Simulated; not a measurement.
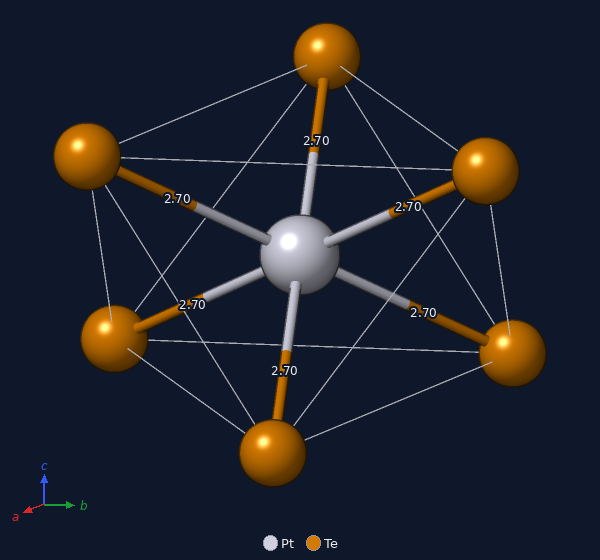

The PtTe6 unit about Pt in Te₂Pt. Source: the end point of a relaxation with the program, DFT PBEsol, scalar-relativistic, plane waves, PAW.

Te2Pt, space group P-3m1 (No. 164), a = 4.045 Å, b = 4.045 Å, c = 5.137 Å, α = 90.00°, β = 90.00°, γ = 120.00°

| site | Wyckoff | x | y | z |
| --- | --- | --- | --- | --- |
| Te | 2d | 0.3333 | 0.6667 | 0.2620 |
| Pt | 1a | 0.0000 | 0.0000 | 0.0000 |

### Compute the usual distortion measures of this polyhedron.

It is closest to the octahedron.

```
                                 measure      value
                        mean bond length    2.695 Å
     bond-length distortion index (Baur)      0.000
   effective coordination number (Hoppe)       6.00
    shape measure against the octahedron       0.85
shape measure against the trigonal prism      16.56
     centre off the ligands' centroid by     0.00 Å
                       polyhedral volume   25.43 Å³
                    quadratic elongation      1.018
                     bond-angle variance  57.0 deg²
```

Cost: a run of the PBEsol cell relaxation behind this (3 atoms in its input) took 38 s (wall time) on one thread of AMD EPYC 9R14 (Zen 4), with a peak memory of 0.59 GiB. The host was shared, and the program was a development build.
